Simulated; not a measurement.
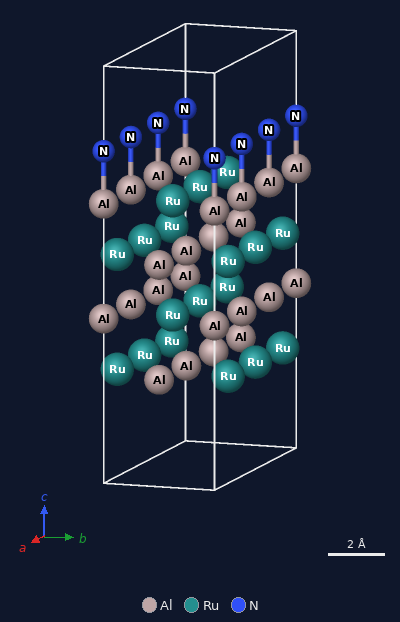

Fig. 1: The input geometry (ball-and-stick view of the 3 × 1 repeat of the cell, with the vacuum cut short, seen slightly off an axis). An atom can appear more than once, as a periodic image.

## Geometry relaxation, with input and output: Al4Ru4N (part 1 of 2)

Al4Ru4N (slab, 9 atoms in the cell), computed with DFT PBEsol, scalar-relativistic, plane waves, PAW, no spin polarisation.

The structure derives from an entry of the Crystallography Open Database. The input holds or restrains some coordinates. Forces given for the steps count only the free coordinates. It belongs to a series of runs on one base structure; here: N put at a top Al site.

The input:
```yaml
crystal:
  lattice:
    - [2.9764078218, 0.0, 0.0]
    - [0.0, 4.2092763087, 0.0]
    - [0.0, 0.0, 25.313914463]
  atoms:
    - { symbol: Al, position: [0.0, 0.5, 0.3357837056] }
    - { symbol: Ru, position: [0.5, 0.0, 0.3357837056] }
    - { symbol: Al, position: [0.0, 0.0, 0.4189252583] }
    - { symbol: Ru, position: [0.5, 0.5, 0.4189252583] }
    - { symbol: Al, position: [0.0, 0.5, 0.5012355813] }
    - { symbol: Ru, position: [0.5, 0.0, 0.5010668877] }
    - { symbol: Al, position: [0.0, 0.0, 0.5842351086] }
    - { symbol: Ru, position: [0.5, 0.5, 0.5835054401] }
    - { symbol: "N", position: [0.0, 0.0, 0.6600827221] }
basis:
  ecutwfc: 420
kpoints:
  mp_grid: { grid: [10, 7, 1] }
hamiltonian:
  xc: pbesol
scf:
  occupations: { method: gaussian, width: 0.1 }
output:
  forces: true
  eigenvalues: true
  write_density: true
  write_potential: true
  elf: true
  volumetric_format: npy
relax:
  adjacent_minimum: "off"
  f_tol: 0.03
  max_steps: 70
  constraints: [{ sites: [0, 1, 2, 3] }]
efield:
  axis: 3
  dipole_correction: true
  ramp_width: 0.04
```

Hardware: 2 threads of Intel Xeon @ 2.50GHz (Skylake/Cascade Lake), 32 GiB of memory available, shared host.

Launch command:
```bash
dft run input.yaml --threads 2 --pin off --max-ram 5120MiB --backend cpu --events-out ev --progress --plain --runs-dir out
```

What the program printed:
```
Engine: dft, x86_64-unknown-linux-gnu
Pseudopotentials: kind: paw
Pseudopotential: Al, paw, valence charge 3, recommended cutoff 420 eV (normal), Al.paw
Pseudopotential: Ru, paw, valence charge 16, recommended cutoff 420 eV (normal), Ru.paw
Pseudopotential: N, paw, valence charge 5, recommended cutoff 420 eV (normal), N.paw
Functional definition: PBEsol
  exchange = pbesol_x
  correlation = pbesol_c
Crystal: 9 atoms, lattice volume = 317.146 Å³
Basis set: ecut = 420 eV, 6155 PW (Γ), exchange–correlation on 40×60×360 points (8 copies of the dense FFT grid, shifted against one another)
Bands: 50, of which v1, the nominal top of the filled ones, is band 41 counted from 1 (40 counted from 0)
Symmetry: 4 space group operations
Space group: Pmm2 (ITA 25), of the structure as read, at distance tolerance 6.8e-5 Å
k-points: 24 of 70
Non-local potential: Al, projectors of the file, l = 0: 2, l = 1: 2, l = 2: 1
Non-local potential: Ru, projectors of the file, l = 0: 3, l = 1: 2, l = 2: 2, l = 3: 1
Non-local potential: N, projectors of the file, l = 0: 2, l = 1: 2, l = 2: 1
PAW form: soft (Blöchl's): semilocal exchange-correlation on the pseudo side does not see the compensation charge
PAW frozen core: Al, regenerated for the run's functional, and the local potential with it (the file was generated under x = pbe(κ = 0.804, μ = 0.2195149727645171), c = pbe(β = 0.06672455060314922))
PAW frozen core: Ru, regenerated for the run's functional, and the local potential with it (the file was generated under x = pbe(κ = 0.804, μ = 0.2195149727645171), c = pbe(β = 0.06672455060314922))
PAW frozen core: N, regenerated for the run's functional, and the local potential with it (the file was generated under x = pbe(κ = 0.804, μ = 0.2195149727645171), c = pbe(β = 0.06672455060314922))
PAW one-centre angular grid: Al, 110 points (default); XC on 64 Gauss nodes
PAW one-centre angular grid: Ru, 590 points (default); XC on 64 Gauss nodes
PAW one-centre angular grid: N, 110 points (default); XC on 64 Gauss nodes
Initial density: superposition of atomic densities (neutral atoms: chi_scale 0, normalization atom), corrected by the library's trained network
Initial wavefunctions: pseudopotential atomic-orbital guess
Functional: x = pbesol(κ = 0.804, μ = 0.12345679012345678), c = pbesol(β = 0.046)
SCF iter   1: F=—  HF=-25740.074023 eV  |F-HF|=—  |Δ(HF+E_count)|=         —  Δρ=1.69e-2  dr2=5.05e0  ethr=1.77e-3  p=-0.218 e·Å  D=-1.24e-1 V/Å  ΔV_dip=3.15 eV  dr2_dipole=2.21e0  V_vac-E_F(+/−)=7.75/4.60 eV  ⟨swp⟩=11.0  Hψ=6527  notcnv=0  defer=1
efield: sawtooth ramp at fractional position 0.9779 (placed from the atoms, in the widest stretch of the axis that holds none; the zero of the levels goes with the place), width 0.0400; the density the first Hamiltonian is built on has a dipole p = -0.218 e·Å; the dipole correction subtracts the counter field D = -1.24e-1 V/Å, which shifts the + side's vacuum level by +3.15 eV against the − side's; the planar-averaged density in the ramp window peaks in size at 8.6e-6 e/Å³
preconditioner: auto → LDOS  [metal: Δε(μ)=0.007 eV  Ē_g=5.413 eV  σ=0.100 eV  W_gap=0.04  n_scr=52 (ndim 8)  ℏωp=14.6 eV  f_vac=0.559  D(μ)=11.30/eV (n_scr^D=76)  β→1.0]
SCF iter   2: F=—  HF=-25739.942369 eV  |F-HF|=—  |Δ(HF+E_count)|=   1.32e-1  Δρ=6.36e-3  dr2=1.57e-1  ethr=1.77e-3  p=-0.215 e·Å  D=-1.23e-1 V/Å  ΔV_dip=3.10 eV  dr2_dipole=1.29e-2  V_vac-E_F(+/−)=7.86/4.76 eV  ⟨swp⟩=2.0  Hψ=1547  notcnv=0  defer=49
SCF iter   3: F=—  HF=-25739.946242 eV  |F-HF|=—  |Δ(HF+E_count)|=   3.87e-3  Δρ=2.86e-3  dr2=2.28e-2  ethr=1.94e-4  p=-0.215 e·Å  D=-1.23e-1 V/Å  ΔV_dip=3.10 eV  dr2_dipole=7.68e-5  V_vac-E_F(+/−)=7.91/4.81 eV  ⟨swp⟩=2.2  Hψ=1793  notcnv=0  defer=49
SCF iter   4: F=—  HF=-25739.943232 eV  |F-HF|=—  |Δ(HF+E_count)|=   3.01e-3  Δρ=8.91e-4  dr2=2.92e-3  ethr=2.82e-5  p=-0.216 e·Å  D=-1.23e-1 V/Å  ΔV_dip=3.12 eV  dr2_dipole=1.32e-5  V_vac-E_F(+/−)=7.93/4.81 eV  ⟨swp⟩=2.5  Hψ=2076  notcnv=0  defer=49
SCF iter   5: F=—  HF=-25739.943235 eV  |F-HF|=—  |Δ(HF+E_count)|=   2.68e-6  Δρ=3.15e-4  dr2=6.12e-4  ethr=3.60e-6  p=-0.216 e·Å  D=-1.23e-1 V/Å  ΔV_dip=3.12 eV  dr2_dipole=7.16e-7  V_vac-E_F(+/−)=7.94/4.82 eV  ⟨swp⟩=1.6  Hψ=1437  notcnv=0  defer=48
SCF iter   6: F=—  HF=-25739.943327 eV  |F-HF|=—  |Δ(HF+E_count)|=   9.24e-5  Δρ=8.79e-5  dr2=3.31e-5  ethr=7.55e-7  p=-0.217 e·Å  D=-1.24e-1 V/Å  ΔV_dip=3.13 eV  dr2_dipole=2.04e-7  V_vac-E_F(+/−)=7.95/4.82 eV  ⟨swp⟩=2.2  Hψ=1582  notcnv=0  defer=48
SCF iter   7: F=-25739.943327 eV  HF=-25739.943330 eV  |F-HF|=2.57e-6  |Δ(HF+E_count)|=   2.77e-6  Δρ=2.76e-5  dr2=4.73e-6  ethr=2.78e-8  p=-0.217 e·Å  D=-1.24e-1 V/Å  ΔV_dip=3.13 eV  dr2_dipole=5.16e-7  V_vac-E_F(+/−)=7.95/4.82 eV  ⟨swp⟩=25.0  Hψ=14628  notcnv=0
SCF 1 converged in 7 iterations: F = -25739.943327 eV  dr2 = 4.73e-6
  greatest PAW one-centre occupation: 0.999 electrons in one spin orbital (limit 2), on the Ru atom at site 1 (counted from 0), in its partial waves of l = 0
relax step   1: F+E_penalty+E_count = -25739.94332732 eV  Δ(F+E_penalty+E_count) = +0.000e0 eV  max|allowed force component| = 2.077e0 eV/Å  Δτ_max = 0.0000 Å  (7 SCF iters, dr2 threshold 2.25e-5 eV, accepted)
Initial density: handed on by an earlier stage of this run
Initial wavefunctions: those handed on with the density
iter 1 solved again at ethr=2.17e-3 eV; its pass at ethr=3.10e-3 eV (dr2=1.76e0 eV) is discarded
SCF iter   1: F=—  HF=-25740.371038 eV  |F-HF|=—  |Δ(HF+E_count)|=         —  Δρ=1.72e-2  dr2=1.96e0  ethr=2.17e-3  p=-0.217 e·Å  D=-1.24e-1 V/Å  ΔV_dip=3.13 eV  dr2_dipole=6.38e-1  V_vac-E_F(+/−)=7.99/4.86 eV  ⟨swp⟩=1.3  Hψ=4243  notcnv=0  defer=44
efield: sawtooth ramp at fractional position 0.9779 (handed on by an earlier solve), width 0.0400; the density the first Hamiltonian is built on has a dipole p = -0.217 e·Å; the dipole correction subtracts the counter field D = -1.24e-1 V/Å, which shifts the + side's vacuum level by +3.13 eV against the − side's; the planar-averaged density in the ramp window peaks in size at 1.1e-6 e/Å³
preconditioner: auto → LDOS  [metal: Δε(μ)=0.028 eV  Ē_g=5.508 eV  σ=0.100 eV  W_gap=0.16  n_scr=52 (ndim 8)  ℏωp=14.6 eV  f_vac=0.565  D(μ)=10.72/eV (n_scr^D=70)  β→1.0]
SCF iter   2: F=—  HF=-25740.269086 eV  |F-HF|=—  |Δ(HF+E_count)|=   1.02e-1  Δρ=5.82e-3  dr2=1.80e-1  ethr=2.17e-3  p=-0.222 e·Å  D=-1.26e-1 V/Å  ΔV_dip=3.20 eV  dr2_dipole=5.85e-2  V_vac-E_F(+/−)=8.02/4.83 eV  ⟨swp⟩=2.0  Hψ=1905  notcnv=0  defer=44
SCF iter   3: F=—  HF=-25740.263698 eV  |F-HF|=—  |Δ(HF+E_count)|=   5.39e-3  Δρ=1.52e-3  dr2=1.56e-2  ethr=2.23e-4  p=-0.215 e·Å  D=-1.23e-1 V/Å  ΔV_dip=3.11 eV  dr2_dipole=1.07e-3  V_vac-E_F(+/−)=7.95/4.84 eV  ⟨swp⟩=1.8  Hψ=1703  notcnv=0  defer=50
SCF iter   4: F=—  HF=-25740.262800 eV  |F-HF|=—  |Δ(HF+E_count)|=   8.98e-4  Δρ=6.74e-4  dr2=2.74e-3  ethr=1.93e-5  p=-0.214 e·Å  D=-1.22e-1 V/Å  ΔV_dip=3.09 eV  dr2_dipole=5.63e-5  V_vac-E_F(+/−)=7.93/4.84 eV  ⟨swp⟩=2.0  Hψ=1583  notcnv=0  defer=52
SCF iter   5: F=—  HF=-25740.262993 eV  |F-HF|=—  |Δ(HF+E_count)|=   1.93e-4  Δρ=3.37e-4  dr2=8.49e-4  ethr=3.38e-6  p=-0.213 e·Å  D=-1.21e-1 V/Å  ΔV_dip=3.07 eV  dr2_dipole=7.13e-5  V_vac-E_F(+/−)=7.92/4.84 eV  ⟨swp⟩=2.2  Hψ=1747  notcnv=0  defer=52
SCF iter   6: F=—  HF=-25740.262909 eV  |F-HF|=—  |Δ(HF+E_count)|=   8.37e-5  Δρ=1.05e-4  dr2=7.14e-5  ethr=1.23e-7  p=-0.212 e·Å  D=-1.21e-1 V/Å  ΔV_dip=3.07 eV  dr2_dipole=1.48e-5  V_vac-E_F(+/−)=7.91/4.84 eV  ⟨swp⟩=24.5  Hψ=15096  notcnv=0
SCF iter   7: F=-25740.262928 eV  HF=-25740.262927 eV  |F-HF|=9.90e-7  |Δ(HF+E_count)|=   1.82e-5  Δρ=2.65e-5  dr2=2.86e-6  ethr=8.82e-8  p=-0.212 e·Å  D=-1.21e-1 V/Å  ΔV_dip=3.06 eV  dr2_dipole=1.17e-7  V_vac-E_F(+/−)=7.90/4.84 eV  ⟨swp⟩=19.0  Hψ=13899  notcnv=0
SCF 2 converged in 7 iterations: F = -25740.262928 eV  dr2 = 2.86e-6
relax step   2: F+E_penalty+E_count = -25740.26292841 eV  Δ(F+E_penalty+E_count) = -3.196e-1 eV  max|allowed force component| = 1.178e0 eV/Å  Δτ_max = 0.1947 Å  (7 SCF iters, dr2 threshold 1.00e-4 eV, accepted)
iter 1 solved again at ethr=1.65e-4 eV; its pass at ethr=3.10e-3 eV (dr2=1.34e-1 eV) is discarded
SCF iter   1: F=—  HF=-25740.307748 eV  |F-HF|=—  |Δ(HF+E_count)|=         —  Δρ=8.20e-3  dr2=1.37e-1  ethr=1.65e-4  p=-0.212 e·Å  D=-1.21e-1 V/Å  ΔV_dip=3.06 eV  dr2_dipole=1.17e-4  V_vac-E_F(+/−)=7.91/4.85 eV  ⟨swp⟩=2.0  Hψ=4580  notcnv=0  defer=54
efield: sawtooth ramp at fractional position 0.9779 (handed on by an earlier solve), width 0.0400; the density the first Hamiltonian is built on has a dipole p = -0.212 e·Å; the dipole correction subtracts the counter field D = -1.21e-1 V/Å, which shifts the + side's vacuum level by +3.06 eV against the − side's; the planar-averaged density in the ramp window peaks in size at 3.7e-7 e/Å³
preconditioner: auto → LDOS  [metal: Δε(μ)=0.012 eV  Ē_g=5.550 eV  σ=0.100 eV  W_gap=0.07  n_scr=52 (ndim 8)  ℏωp=14.6 eV  f_vac=0.568  D(μ)=11.33/eV (n_scr^D=76)  β→1.0]
SCF iter   2: F=—  HF=-25740.291809 eV  |F-HF|=—  |Δ(HF+E_count)|=   1.59e-2  Δρ=2.11e-3  dr2=1.25e-2  ethr=1.65e-4  p=-0.211 e·Å  D=-1.20e-1 V/Å  ΔV_dip=3.05 eV  dr2_dipole=5.65e-4  V_vac-E_F(+/−)=7.89/4.84 eV  ⟨swp⟩=2.0  Hψ=1866  notcnv=0  defer=54
SCF iter   3: F=—  HF=-25740.290654 eV  |F-HF|=—  |Δ(HF+E_count)|=   1.16e-3  Δρ=7.96e-4  dr2=2.97e-3  ethr=1.54e-5  p=-0.210 e·Å  D=-1.20e-1 V/Å  ΔV_dip=3.03 eV  dr2_dipole=3.19e-6  V_vac-E_F(+/−)=7.87/4.84 eV  ⟨swp⟩=2.3  Hψ=2063  notcnv=0  defer=54
SCF iter   4: F=—  HF=-25740.290370 eV  |F-HF|=—  |Δ(HF+E_count)|=   2.84e-4  Δρ=4.08e-4  dr2=7.91e-4  ethr=3.67e-6  p=-0.209 e·Å  D=-1.19e-1 V/Å  ΔV_dip=3.02 eV  dr2_dipole=2.37e-6  V_vac-E_F(+/−)=7.87/4.85 eV  ⟨swp⟩=2.9  Hψ=2189  notcnv=0  defer=54
SCF iter   5: F=—  HF=-25740.290308 eV  |F-HF|=—  |Δ(HF+E_count)|=   6.24e-5  Δρ=1.85e-4  dr2=1.95e-4  ethr=9.77e-7  p=-0.209 e·Å  D=-1.19e-1 V/Å  ΔV_dip=3.02 eV  dr2_dipole=3.22e-6  V_vac-E_F(+/−)=7.86/4.84 eV  ⟨swp⟩=2.4  Hψ=1853  notcnv=0  defer=54
SCF iter   6: F=-25740.290306 eV  HF=-25740.290312 eV  |F-HF|=6.71e-6  |Δ(HF+E_count)|=   4.46e-6  Δρ=4.69e-5  dr2=1.15e-5  ethr=1.07e-7  p=-0.209 e·Å  D=-1.19e-1 V/Å  ΔV_dip=3.02 eV  dr2_dipole=1.83e-8  V_vac-E_F(+/−)=7.86/4.84 eV  ⟨swp⟩=24.8  Hψ=13815  notcnv=0
SCF 3 converged in 6 iterations: F = -25740.290306 eV  dr2 = 1.15e-5
relax step   3: F+E_penalty+E_count = -25740.29030568 eV  Δ(F+E_penalty+E_count) = -2.738e-2 eV  max|allowed force component| = 8.498e-1 eV/Å  Δτ_max = 0.0833 Å  (6 SCF iters, dr2 threshold 8.67e-5 eV, accepted)
iter 1 solved again at ethr=1.03e-3 eV; its pass at ethr=3.10e-3 eV (dr2=8.31e-1 eV) is discarded
SCF iter   1: F=—  HF=-25740.422455 eV  |F-HF|=—  |Δ(HF+E_count)|=         —  Δρ=1.34e-2  dr2=8.95e-1  ethr=1.03e-3  p=-0.209 e·Å  D=-1.19e-1 V/Å  ΔV_dip=3.02 eV  dr2_dipole=1.77e-1  V_vac-E_F(+/−)=7.86/4.84 eV  ⟨swp⟩=1.9  Hψ=4261  notcnv=0  defer=51
efield: sawtooth ramp at fractional position 0.9779 (handed on by an earlier solve), width 0.0400; the density the first Hamiltonian is built on has a dipole p = -0.209 e·Å; the dipole correction subtracts the counter field D = -1.19e-1 V/Å, which shifts the + side's vacuum level by +3.02 eV against the − side's; the planar-averaged density in the ramp window peaks in size at 9.6e-7 e/Å³
preconditioner: auto → LDOS  [metal: Δε(μ)=0.009 eV  Ē_g=5.571 eV  σ=0.100 eV  W_gap=0.05  n_scr=52 (ndim 8)  ℏωp=14.6 eV  f_vac=0.568  D(μ)=10.49/eV (n_scr^D=66)  β→1.0]
SCF iter   2: F=—  HF=-25740.368834 eV  |F-HF|=—  |Δ(HF+E_count)|=   5.36e-2  Δρ=3.49e-3  dr2=4.28e-2  ethr=1.03e-3  p=-0.201 e·Å  D=-1.15e-1 V/Å  ΔV_dip=2.91 eV  dr2_dipole=9.24e-4  V_vac-E_F(+/−)=7.75/4.84 eV  ⟨swp⟩=2.1  Hψ=1904  notcnv=0  defer=51
SCF iter   3: F=—  HF=-25740.373580 eV  |F-HF|=—  |Δ(HF+E_count)|=   4.75e-3  Δρ=2.90e-3  dr2=4.39e-2  ethr=5.28e-5  p=-0.198 e·Å  D=-1.13e-1 V/Å  ΔV_dip=2.86 eV  dr2_dipole=6.98e-6  V_vac-E_F(+/−)=7.71/4.85 eV  ⟨swp⟩=2.9  Hψ=2698  notcnv=0  defer=53
SCF iter   4: F=—  HF=-25740.362888 eV  |F-HF|=—  |Δ(HF+E_count)|=   1.07e-2  Δρ=5.86e-4  dr2=2.22e-3  ethr=5.28e-5  p=-0.198 e·Å  D=-1.13e-1 V/Å  ΔV_dip=2.86 eV  dr2_dipole=1.78e-4  V_vac-E_F(+/−)=7.70/4.84 eV  ⟨swp⟩=2.6  Hψ=1972  notcnv=0  defer=55
SCF iter   5: F=—  HF=-25740.362560 eV  |F-HF|=—  |Δ(HF+E_count)|=   3.28e-4  Δρ=2.49e-4  dr2=3.42e-4  ethr=2.74e-6  p=-0.197 e·Å  D=-1.12e-1 V/Å  ΔV_dip=2.84 eV  dr2_dipole=1.56e-5  V_vac-E_F(+/−)=7.69/4.84 eV  ⟨swp⟩=2.7  Hψ=2269  notcnv=0  defer=55
SCF iter   6: F=—  HF=-25740.362572 eV  |F-HF|=—  |Δ(HF+E_count)|=   1.20e-5  Δρ=1.27e-4  dr2=6.35e-5  ethr=1.23e-7  p=-0.196 e·Å  D=-1.12e-1 V/Å  ΔV_dip=2.83 eV  dr2_dipole=1.20e-7  V_vac-E_F(+/−)=7.68/4.84 eV  ⟨swp⟩=24.8  Hψ=14806  notcnv=0
SCF iter   7: F=-25740.362573 eV  HF=-25740.362571 eV  |F-HF|=1.55e-6  |Δ(HF+E_count)|=   8.88e-7  Δρ=2.86e-5  dr2=3.05e-6  ethr=7.84e-8  p=-0.196 e·Å  D=-1.12e-1 V/Å  ΔV_dip=2.83 eV  dr2_dipole=1.08e-7  V_vac-E_F(+/−)=7.67/4.84 eV  ⟨swp⟩=18.5  Hψ=13282  notcnv=0
SCF 4 converged in 7 iterations: F = -25740.362573 eV  dr2 = 3.05e-6
  Residual-converged pass: ⟨swp⟩=1.0  Hψ=1297  notcnv=0  max |occ|·‖R‖ = 7.1e-9 eV (tolerance 1.0e-8 eV)  dr2=3.05e-6  dr2_onsite=7.65e-8  max |Δocc| = 1.8e-10
relax step   4: F+E_penalty+E_count = -25740.36257277 eV  Δ(F+E_penalty+E_count) = -7.227e-2 eV  max|allowed force component| = 1.499e-1 eV/Å  Δτ_max = 0.1308 Å  (7 SCF iters, dr2 threshold 1.00e-4 eV, accepted)
SCF iter   1: F=—  HF=-25740.368059 eV  |F-HF|=—  |Δ(HF+E_count)|=         —  Δρ=2.37e-3  dr2=3.21e-2  ethr=4.56e-4  p=-0.196 e·Å  D=-1.12e-1 V/Å  ΔV_dip=2.83 eV  dr2_dipole=7.15e-3  V_vac-E_F(+/−)=7.67/4.85 eV  ⟨swp⟩=2.1  Hψ=2126  notcnv=0  defer=54
efield: sawtooth ramp at fractional position 0.9779 (handed on by an earlier solve), width 0.0400; the density the first Hamiltonian is built on has a dipole p = -0.196 e·Å; the dipole correction subtracts the counter field D = -1.12e-1 V/Å, which shifts the + side's vacuum level by +2.83 eV against the − side's; the planar-averaged density in the ramp window peaks in size at 1.5e-6 e/Å³
preconditioner: auto → LDOS  [metal: Δε(μ)=0.004 eV  Ē_g=5.561 eV  σ=0.100 eV  W_gap=0.02  n_scr=52 (ndim 8)  ℏωp=14.6 eV  f_vac=0.569  D(μ)=10.96/eV (n_scr^D=76)  β→1.0]
SCF iter   2: F=—  HF=-25740.366991 eV  |F-HF|=—  |Δ(HF+E_count)|=   1.07e-3  Δρ=1.27e-3  dr2=3.77e-3  ethr=3.96e-5  p=-0.197 e·Å  D=-1.12e-1 V/Å  ΔV_dip=2.85 eV  dr2_dipole=1.74e-5  V_vac-E_F(+/−)=7.69/4.85 eV  ⟨swp⟩=2.2  Hψ=1972  notcnv=0  defer=54
SCF iter   3: F=—  HF=-25740.366429 eV  |F-HF|=—  |Δ(HF+E_count)|=   5.62e-4  Δρ=6.31e-4  dr2=1.72e-3  ethr=4.66e-6  p=-0.198 e·Å  D=-1.13e-1 V/Å  ΔV_dip=2.85 eV  dr2_dipole=2.49e-5  V_vac-E_F(+/−)=7.70/4.84 eV  ⟨swp⟩=2.5  Hψ=2156  notcnv=0  defer=54
SCF iter   4: F=—  HF=-25740.366172 eV  |F-HF|=—  |Δ(HF+E_count)|=   2.57e-4  Δρ=2.33e-4  dr2=2.33e-4  ethr=2.12e-6  p=-0.198 e·Å  D=-1.13e-1 V/Å  ΔV_dip=2.86 eV  dr2_dipole=3.59e-7  V_vac-E_F(+/−)=7.70/4.85 eV  ⟨swp⟩=2.4  Hψ=1770  notcnv=0  defer=54
SCF iter   5: F=—  HF=-25740.366034 eV  |F-HF|=—  |Δ(HF+E_count)|=   1.38e-4  Δρ=6.62e-5  dr2=4.58e-5  ethr=2.88e-7  p=-0.198 e·Å  D=-1.13e-1 V/Å  ΔV_dip=2.86 eV  dr2_dipole=5.69e-8  V_vac-E_F(+/−)=7.71/4.84 eV  ⟨swp⟩=2.1  Hψ=1681  notcnv=0  defer=54
SCF iter   6: F=—  HF=-25740.366036 eV  |F-HF|=—  |Δ(HF+E_count)|=   2.13e-6  Δρ=2.24e-5  dr2=3.28e-6  ethr=5.65e-8  p=-0.198 e·Å  D=-1.13e-1 V/Å  ΔV_dip=2.87 eV  dr2_dipole=7.25e-8  V_vac-E_F(+/−)=7.71/4.84 eV  ⟨swp⟩=2.3  Hψ=1771  notcnv=0  defer=54
SCF iter   7: F=-25740.366039 eV  HF=-25740.366038 eV  |F-HF|=9.88e-7  |Δ(HF+E_count)|=   1.44e-6  Δρ=5.56e-6  dr2=1.94e-7  ethr=1.73e-9  p=-0.199 e·Å  D=-1.13e-1 V/Å  ΔV_dip=2.87 eV  dr2_dipole=2.60e-8  V_vac-E_F(+/−)=7.71/4.84 eV  ⟨swp⟩=22.7  Hψ=12157  notcnv=0
SCF 5 converged in 7 iterations: F = -25740.366039 eV  dr2 = 1.94e-7
relax step   5: F+E_penalty+E_count = -25740.36603876 eV  Δ(F+E_penalty+E_count) = -3.466e-3 eV  max|allowed force component| = 1.984e-2 eV/Å  Δτ_max = 0.0222 Å  (7 SCF iters, dr2 threshold 1.40e-6 eV, accepted)
iter 1 solved again at ethr=4.01e-10 eV; its pass at ethr=3.10e-3 eV (dr2=3.24e-7 eV) is discarded
SCF iter   1: F=—  HF=-25740.366015 eV  |F-HF|=—  |Δ(HF+E_count)|=         —  Δρ=6.81e-6  dr2=3.29e-7  ethr=4.01e-10  p=-0.199 e·Å  D=-1.13e-1 V/Å  ΔV_dip=2.87 eV  dr2_dipole=7.76e-8  V_vac-E_F(+/−)=7.71/4.84 eV  ⟨swp⟩=1.0  Hψ=2976  notcnv=0
efield: sawtooth ramp at fractional position 0.9779 (handed on by an earlier solve), width 0.0400; the density the first Hamiltonian is built on has a dipole p = -0.199 e·Å; the dipole correction subtracts the counter field D = -1.13e-1 V/Å, which shifts the + side's vacuum level by +2.87 eV against the − side's; the planar-averaged density in the ramp window peaks in size at 1.3e-6 e/Å³
preconditioner: auto → LDOS  [metal: Δε(μ)=0.005 eV  Ē_g=5.559 eV  σ=0.100 eV  W_gap=0.03  n_scr=52 (ndim 8)  ℏωp=14.6 eV  f_vac=0.569  D(μ)=10.88/eV (n_scr^D=76)  β→1.0]
SCF iter   2: F=-25740.366039 eV  HF=-25740.366039 eV  |F-HF|=1.20e-7  |Δ(HF+E_count)|=   2.38e-5  Δρ=4.13e-6  dr2=8.17e-8  ethr=1.23e-10  p=-0.199 e·Å  D=-1.13e-1 V/Å  ΔV_dip=2.87 eV  dr2_dipole=7.53e-9  V_vac-E_F(+/−)=7.71/4.84 eV  ⟨swp⟩=12.8  Hψ=10926  notcnv=0
SCF 6 converged in 2 iterations: F = -25740.366039 eV  dr2 = 8.17e-8
relax step   6: F+E_penalty+E_count = -25740.36603886 eV  Δ(F+E_penalty+E_count) = -9.853e-8 eV  max|allowed force component| = 1.989e-2 eV/Å  Δτ_max = 0.0000 Å  (2 SCF iters, accepted)
```

Run time: the PBEsol relaxation behind this (9 atoms in its input) took 2.5 min of wall time on 2 threads of Intel Xeon Platinum 8259CL (Skylake/Cascade Lake). The machine was shared with other jobs. The program was a development build.
